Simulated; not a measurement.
System: substitution (removed Sn, added Mg) in SnO₂.

Starting cell:
```xyz
6
Lattice="4.8265 0.0000 0.0000 0.0000 4.8284 0.0000 0.0000 0.0000 3.2382" Properties=species:S:1:pos:R:3 pbc="T T T"
Sn    2.4133    2.4142    1.6191
Sn    0.0000    0.0000    0.0000
O     1.4793    1.4809    0.0000
O     3.8926    0.9333    1.6191
O     0.9339    3.8951    1.6191
O     3.3472    3.3475    0.0000
```

Method: charge states of a point defect in a periodic supercell, each relaxed, energies over the elements' standard states with the Fermi level at the host's valence band top, point-charge and potential alignment terms added, no band filling term, levels over that top; plane waves with PAW datasets; energies extrapolated to zero smearing. Level: PBE, allowed.

```
                   setting                                               value
   host atoms in supercell                                                  48
               wave cutoff                                              420 eV
                    k mesh                                               2×2×2
               occupations                                            Gaussian
            smearing width                                             0.01 eV
                   k shift                        (0.5, 0.5, 0.5) (mesh steps)
        start displacement                                                 0 Å
               defect kind                                        substitution
           removed element                                                  Sn
             added element                                                  Mg
              defect place  (0.5, 0.5, 0.5) (fraction of the host cell vector)
                  host gap                                             0.68 eV
static dielectric xx yy zz                                (14.03, 14.03, 10.9)
```

What does the calculation give for the formation energy of each charge state against the Fermi level?

The stable charge changes at 0.40 eV (−1/−2) above the valence band top. Of the charges run, the lowest is −1 at the valence band top, −1 at mid-gap and −2 at the conduction band bottom, 0.68 eV higher. With the Fermi level at mid-gap the formation energy is 1.3 eV against the elements' standard states.

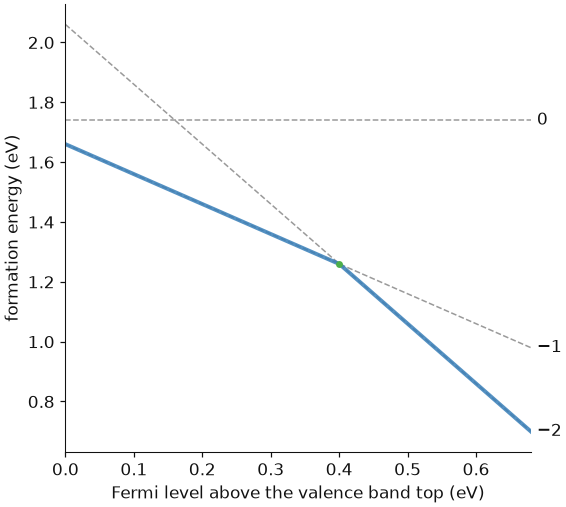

The thick line follows the lowest charge state; the axis spans the host's computed gap.

Note: a crossing between the sampled k points may be missed; charged cell in a neutralising background; coarse k mesh; potential alignment in doubt; small supercell; symmetry that the supercell leaves at the site kept.

Wall-clock times with 48 atoms in the input: PBE single point, 14 s; PBE relaxation (3 runs), 76 s to 3.1 min each. They ran on 4 threads of Arm Neoverse V1. Launch command: `dft run input.yaml --threads 4 --pin off --max-ram 6144MiB --backend cpu --events-out ev --progress --plain --runs-dir out`. The times give a sense of scale, and aren't a controlled comparison. The machines were shared, so the times are rough. The program was a development build.
